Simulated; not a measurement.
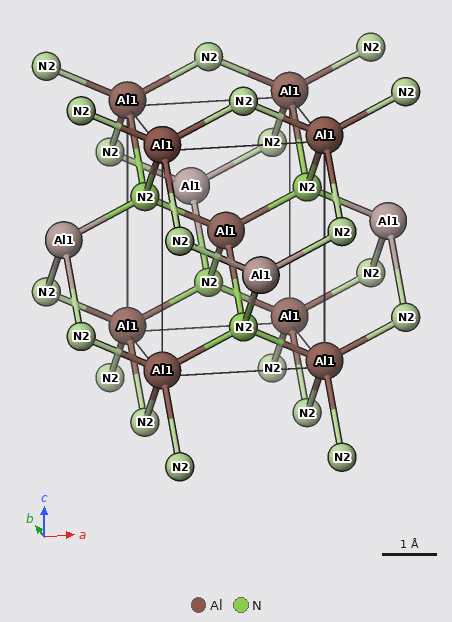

Figure 1. The input geometry of the first run (ball-and-stick view of the cell 2 times as large as that of the calculation, set on its symmetry axes, seen slightly off an axis; neighbours outside the cell are drawn fainter; atoms are numbered from 1 in the order of the input).

# AlN: one change and its effect

System: AlN (2 atoms in the cell).
Method of the first run: DFT, LDA, plane waves, PAW, no spin polarisation.

The structure derives from a Materials Project entry. Text and figures count atoms from 1; the logs count them from 0 in places.

**The input, the first run**
```yaml
crystal:
  lattice:
    - [0.0, 2.1839935596, 2.1839935596]
    - [2.1839935596, 0.0, 2.1839935596]
    - [2.1839935596, 2.1839935596, 0.0]
  atoms:
    - { symbol: Al, position: [-0.0267411198, -0.0267411198, 0.0267411198] }
    - { symbol: "N", position: [0.8015111409, 0.8015111409, 0.6984888591] }
basis:
  ecutwfc: "800 eV"
kpoints:
  mp_grid: { grid: [10, 10, 10] }
hamiltonian:
  xc: lda
scf:
  occupations: { method: gaussian, width: 0.05 }
output:
  forces: true
  eigenvalues: true
  stress: true
```

Command:
```bash
dft run input.yaml --threads 2 --pin off --max-ram 5120MiB --backend cpu --events-out ev --progress --plain --runs-dir out
```

Hardware: 2 threads of Arm Neoverse N1, 24 GiB of memory available, shared host.

**Output, shortened to warnings, some set-up lines, iterations and results (the first run)**
```
Basis set: ecut = 800 eV, 1067 PW (Γ)
Symmetry: 4 space group operations
k-points: 171 of 1000 (time reversal used)
Initial density: superposition of atomic densities (neutral atoms: chi_scale 0, normalization atom), corrected by the library's trained network
[...]
SCF iter   1: F=—  HF=-889.038783 eV  |F-HF|=—  |Δ(HF+E_count)|=         —  Δρ=8.60e-3  dr2=1.69e-2  ethr=1.77e-3  ⟨swp⟩=5.4  Hψ=10496  notcnv=0
SCF iter   2: F=—  HF=-889.034353 eV  |F-HF|=—  |Δ(HF+E_count)|=   4.43e-3  Δρ=4.78e-3  dr2=2.57e-3  ethr=2.11e-4  ⟨swp⟩=2.4  Hψ=3594  notcnv=0
SCF iter   3: F=—  HF=-889.033515 eV  |F-HF|=—  |Δ(HF+E_count)|=   8.38e-4  Δρ=1.56e-3  dr2=2.11e-4  ethr=3.22e-5  ⟨swp⟩=2.6  Hψ=2268  notcnv=0
SCF iter   4: F=—  HF=-889.033418 eV  |F-HF|=—  |Δ(HF+E_count)|=   9.75e-5  Δρ=1.73e-4  dr2=2.33e-6  ethr=2.64e-6  ⟨swp⟩=2.0  Hψ=2001  notcnv=0
SCF iter   5: F=—  HF=-889.033417 eV  |F-HF|=—  |Δ(HF+E_count)|=   1.14e-6  Δρ=1.10e-5  dr2=1.00e-8  ethr=2.91e-8  ⟨swp⟩=2.0  Hψ=1917  notcnv=0
SCF iter   6: F=-889.033417 eV  HF=-889.033417 eV  |F-HF|=4.97e-11  |Δ(HF+E_count)|=   7.24e-9  Δρ=1.32e-6  dr2=1.19e-10  ethr=1.25e-10  ⟨swp⟩=2.0  Hψ=4166  notcnv=0
SCF 1 converged in 6 iterations: F = -889.033417 eV  dr2 = 1.19e-10
SCF converged after 6 iterations
Free energy (F): -889.033417 eV
Harris-Foulkes:  -889.033417 eV  (|F-HF|=4.97e-11)
Internal energy: -889.033417 eV  (E = F + TS)
E sigma→0 (E₀):  -889.033417 eV
Fermi energy:    8.596610 eV
--- Per-component energies (eV) ---
  E_band       = 13.150007
  E_kinetic    = 159.955785
  E_local      = -228.055093  (includes V_loc(G=0)·N_el)
  E_nonlocal   = 58.619023
  E_hartree    = 77.702246
  E_xc         = -100.693745
  E_vxc        = -107.662086  (∫ρ·V_xc dr)
  E_paw        = -562.449815  (= ΣΔE_a)
  E_vpaw       = -25.112098  (= ΣTr[D̂ρ^β])
  E_aug_tail   = 0.000001  (compensation charges beyond the density's cutoff)
  E_ewald      = -294.247581
  E_core_change = 0.135761  (= ΣΔE_core)
  E_smearing   = -0.000000  (= −TS)
  E_closure    = 0.000000  (closes the sum)
  Σ components = -889.033417   (vs F -889.033417, Δ=0.00e0)
--- Forces (eV/Å), atoms counted from 1 ---
  atom   1  Al    -0.00000000     0.00000000     4.29150834
  atom   2  N      0.00000000    -0.00000000    -4.29150975
  max |Σ_I F_I| component: 1.41e-6 eV/Å
--- Stress (GPa, compression-positive) ---
       17.112935      25.611651      -0.000000
       25.611651      17.112935       0.000000
        0.000000       0.000000      -4.566007
  P = ⅓ Tr σ = 9.8866 GPa (98.866 kbar)
```

The second run used a changed input.

**The two runs side by side**

| quantity | the first run | the second run |
| --- | --- | --- |
| outcome | converged | converged |
| free energy per atom (eV) | −444.5167 | −444.5130 |
| gap on the mesh (eV) | 2.44 | 2.44 |
| pressure (GPa) | 9.89 | 9.90 |
| largest force (eV/Å) | 4.292 | 4.290 |
| SCF iterations | 6 | 6 |
| irreducible k-points | 171 | 171 |
| plane waves at Γ | 1067 | 411 |
| wall time (shared host) | 5.5 s | 2.7 s |

Which change of the input explains these differences?

The change (lines with − go, lines with + come):
```diff
-  ecutwfc: "800 eV"
+  ecutwfc: 420
```

The free energy of the second run is 3.7 meV per atom higher, which measures how much it depends on this numerical setting. More plane waves can only lower the energy of a fixed Hamiltonian, so the higher cutoff gives the lower value. The number of SCF iterations is the same. The plane waves at Γ go from 1067 to 411. On the same kind of shared host the second run took about 0.49 times as long.

**Output, shortened to warnings, some set-up lines, iterations and results (the second run)**
```
Basis set: ecut = 420 eV, 411 PW (Γ)
Symmetry: 4 space group operations
k-points: 171 of 1000 (time reversal used)
Initial density: superposition of atomic densities (neutral atoms: chi_scale 0, normalization atom), corrected by the library's trained network
[...]
SCF iter   1: F=—  HF=-889.031545 eV  |F-HF|=—  |Δ(HF+E_count)|=         —  Δρ=8.55e-3  dr2=1.72e-2  ethr=1.77e-3  ⟨swp⟩=5.3  Hψ=10413  notcnv=0
SCF iter   2: F=—  HF=-889.027032 eV  |F-HF|=—  |Δ(HF+E_count)|=   4.51e-3  Δρ=4.78e-3  dr2=2.71e-3  ethr=2.15e-4  ⟨swp⟩=2.4  Hψ=3607  notcnv=0
SCF iter   3: F=—  HF=-889.026168 eV  |F-HF|=—  |Δ(HF+E_count)|=   8.63e-4  Δρ=1.49e-3  dr2=1.99e-4  ethr=3.39e-5  ⟨swp⟩=2.6  Hψ=2161  notcnv=0
SCF iter   4: F=—  HF=-889.026078 eV  |F-HF|=—  |Δ(HF+E_count)|=   9.02e-5  Δρ=1.44e-4  dr2=1.73e-6  ethr=2.48e-6  ⟨swp⟩=2.0  Hψ=2006  notcnv=0
SCF iter   5: F=—  HF=-889.026078 eV  |F-HF|=—  |Δ(HF+E_count)|=   1.16e-7  Δρ=8.93e-6  dr2=7.65e-9  ethr=2.16e-8  ⟨swp⟩=2.0  Hψ=1868  notcnv=0
SCF iter   6: F=-889.026078 eV  HF=-889.026078 eV  |F-HF|=5.12e-11  |Δ(HF+E_count)|=   5.83e-9  Δρ=1.19e-6  dr2=1.13e-10  ethr=9.56e-11  ⟨swp⟩=2.0  Hψ=4158  notcnv=0
SCF 1 converged in 6 iterations: F = -889.026078 eV  dr2 = 1.13e-10
SCF converged after 6 iterations
Free energy (F): -889.026078 eV
Harris-Foulkes:  -889.026078 eV  (|F-HF|=5.12e-11)
Internal energy: -889.026078 eV  (E = F + TS)
E sigma→0 (E₀):  -889.026078 eV
Fermi energy:    8.596547 eV
--- Per-component energies (eV) ---
  E_band       = 13.147985
  E_kinetic    = 160.079148
  E_local      = -228.045566  (includes V_loc(G=0)·N_el)
  E_nonlocal   = 58.490730
  E_hartree    = 77.701508
  E_xc         = -100.726149
  E_vxc        = -107.704739  (∫ρ·V_xc dr)
  E_paw        = -562.414019  (= ΣΔE_a)
  E_vpaw       = -25.074677  (= ΣTr[D̂ρ^β])
  E_aug_tail   = 0.000090  (compensation charges beyond the density's cutoff)
  E_ewald      = -294.247581
  E_core_change = 0.135761  (= ΣΔE_core)
  E_smearing   = -0.000000  (= −TS)
  E_closure    = 0.000000  (closes the sum)
  Σ components = -889.026078   (vs F -889.026078, Δ=0.00e0)
--- Forces (eV/Å), atoms counted from 1 ---
  atom   1  Al    -0.00000000     0.00000000     4.29045369
  atom   2  N      0.00000000     0.00000000    -4.29045658
  max |Σ_I F_I| component: 2.89e-6 eV/Å
--- Stress (GPa, compression-positive) ---
       17.124067      25.596236      -0.000000
       25.596236      17.124067       0.000000
        0.000000       0.000000      -4.550233
  P = ⅓ Tr σ = 9.8993 GPa (98.993 kbar)
```
